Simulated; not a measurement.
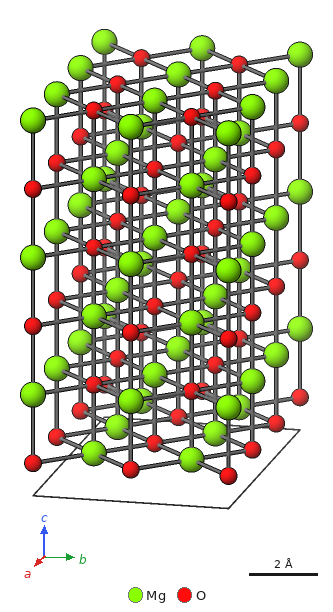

The starting point is a (1 0 0) slab of MgO as cut from the relaxed bulk. Style: ball-and-stick. Shown: the 3 × 2 repeat of the cell, outlined in the plane, without the vacuum, slightly off an axis.

All numbers below come from an electronic-structure code, DFT r2SCAN, scalar-relativistic, plane waves, PAW. Set-up: plane-wave cutoff 500 eV; occupations gaussian; no spin polarisation. The k-mesh is chosen for each cell (10×10×10, 9×9×1). Smearing widths differ between the runs.

The variant: The atoms of the slab are relaxed at the bulk's in-plane cell.

### What is the effect?

The surface energy (mean of the two faces) falls from 1.11 to 1.09 J/m². The top spacing, between the MgO and MgO planes, goes from 2.10 to 2.10 Å (0.0 %), the bottom one (MgO to MgO) from 2.10 to 2.10 Å (0.0 %). The top plane rumples by 0.04 Å. The cell stays as it was. The largest moves relative to the layer's centre, 0.023 Å, are those of O atoms. Largest moves by element: O 0.023 Å, Mg 0.020 Å. Some distances before and after: Mg–O 2.102 → 2.085 to 2.120 Å.

Timing: 3 of the runs behind this (inputs of 2 to 12 atoms) needed 2.6 s to 2.7 min of wall time each, on one thread of Arm Neoverse V1 or Intel Xeon 6975P-C (Granite Rapids). The hosts were shared, and the program was a development build.
